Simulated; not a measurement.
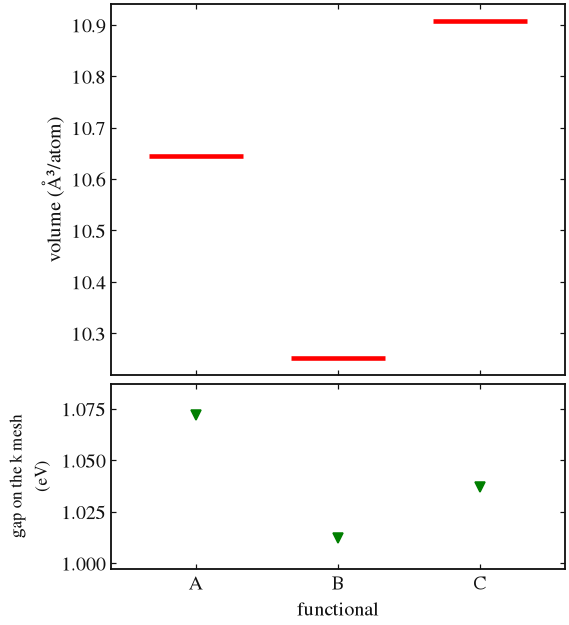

The plot gives the computed volume by functional, with the gap on the k mesh below, for Hf₃N₄, space group I-43d (No. 220). The labels are replaced by letters. In alphabetical order the cases are: LDA; PBE; PBE+D3(BJ).

Cell as given: a = 5.803 Å, b = 5.803 Å, c = 5.803 Å, α = 109.47°, β = 109.47°, γ = 109.47°; 14 atoms.

How it was computed, with an electronic-structure code: volume and cell lengths of one structure relaxed by several density functionals; plane waves with PAW datasets, Γ-centred k mesh. All runs: no spin polarisation.

- occupations: Gaussian
- smearing width: 0.02 eV

The space group named is that of the starting cell.

Which letter stands for which functional?

Answer. A: PBE+D3(BJ) (10.6 Å³/atom); B: LDA (10.3 Å³/atom); C: PBE (10.9 Å³/atom).

Timing: 3 of the runs behind this (inputs of 14 atoms) took 2.2 to 3 min of wall time each, on 4 threads of Intel Xeon at 2.5 GHz (Skylake/Cascade Lake). The hosts were shared, so the times are rough. The program was a development build.
